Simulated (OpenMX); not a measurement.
# Energy of Ti2O along an even scaling of the cell

System: Ti2O (3 atoms in the cell).
Method: Kohn-Sham DFT of a periodic cell, PBE, OpenMX 2013 PBE set, no spin polarisation (OpenMX 3.8.5).

The 7 runs differ only in the geometry, by an even scaling of the cell at fixed fractional positions. The structure derives from an entry of the Crystallography Open Database.

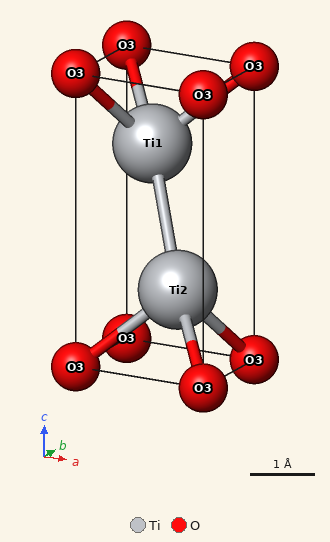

Figure 1. The structure of run 4 (ball-and-stick view of the cell of the calculation, seen slightly off an axis; atoms are numbered from 1 in the order of the input).

**Input of run 4**
```
System.CurrrentDirectory             ./
System.Name                          Ti2O
DATA.PATH                            ./DFT_DATA13
level.of.stdout                      1
level.of.fileout                     0
Species.Number                       2
<Definition.of.Atomic.Species
  Ti  Ti7.0-s3p2d1           Ti_PBE13
  O   O6.0-s2p2d1            O_PBE13
Definition.of.Atomic.Species>

Atoms.Number                         3
Atoms.SpeciesAndCoordinates.Unit     FRAC
<Atoms.SpeciesAndCoordinates
    1  Ti    0.3333333333    0.6666666667    0.7212600000   6.000  6.000
    2  Ti    0.6666666667    0.3333333333    0.2787400000   6.000  6.000
    3  O     0.0000000000    0.0000000000    0.0000000000   3.000  3.000
Atoms.SpeciesAndCoordinates>

Atoms.UnitVectors.Unit               Ang
<Atoms.UnitVectors
     2.9194000000    0.0000000000    0.0000000000
    -1.4597000000    2.5282745638    0.0000000000
     0.0000000000    0.0000000000    4.7130000000
Atoms.UnitVectors>

scf.XcType                           GGA-PBE
scf.SpinPolarization                 off
scf.ElectronicTemperature            580.226
scf.energycutoff                     400.0
scf.maxIter                          100
scf.EigenvalueSolver                 band
scf.Kgrid                            11 11 7
scf.Mixing.Type                      rmm-diisk
scf.Init.Mixing.Weight               0.05
scf.Min.Mixing.Weight                0.001
scf.Max.Mixing.Weight                0.3
scf.Mixing.History                   25
scf.Mixing.StartPulay                8
scf.criterion                        1.0e-8
scf.stress.tensor                    on
MD.Type                              nomd
```

Command:
```bash
openmx Ti2O.dat -nt 1 > Ti2O.std
```

Run 6 has the same physical settings and fractional positions; its lattice vectors (Å) are:
```
   2.957818    0.000000    0.000000
  -1.478909    2.561545    0.000000
   0.000000    0.000000    4.775020
```

**Results, with one run withheld**

| run | volume per atom (Å³) | free energy per atom, from the lowest run given (meV) |
| --- | --- | --- |
| 1 | 10.900 | 99.61 |
| 2 | 11.132 | 64.17 |
| 3 | 11.364 | 37.30 |
| 4 | 11.596 | 18.07 |
| 5 | 11.828 | 5.83 |
| 6 | 12.059 | ? |
| 7 | 12.291 | 0.00 |

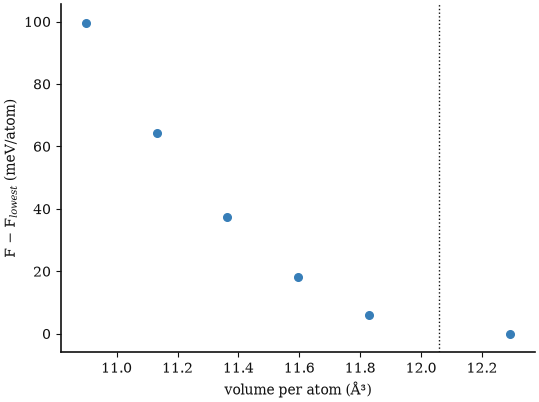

Figure 2. Free energy per atom of the runs given; the dotted line marks run 6.

Estimate the energy of run 6 from the others.

A cubic polynomial in V^(−2/3) (the Birch–Murnaghan form), fitted to the 6 runs given, misses them by at most 0.03 meV per atom. With x = V^(−2/3) − 0.19624 Å⁻², it reads F = 24.866 + 6996 x + 4.7785e+05 x² − 1.578e+05 x³ (meV per atom). At run 6 it gives 0.03 meV per atom, and the run itself gives 0.01. The fit has its minimum at 12.176 Å³ per atom, where V d²F/dV² gives 201 GPa. Cell shape and fractional positions are held, so this is the stiffness under even scaling; the relaxed bulk modulus wasn't computed.

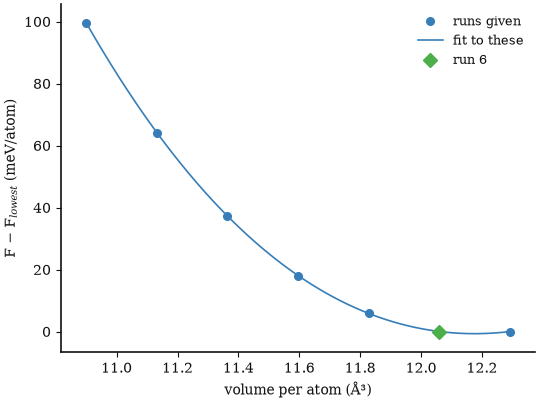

Figure 3. The fit and the withheld run.

**Some lines of the output (run 6)**
```
[...]
  Cell_Volume =    244.143477063006 (Bohr^3)
        Total energy (Hartree) at MD = 1
   kloop=0
   kloop=1
   kloop=423
```

Notes: With a small basis of atomic orbitals these values can differ much from converged plane-wave results.

Run times: 7 timed runs behind this (PBE single point; inputs of 3 atoms) needed 1.7 to 2.2 min of wall time each (median 2 min), on one thread of Arm Neoverse V1. The hosts were shared with other jobs, which can slow a run.
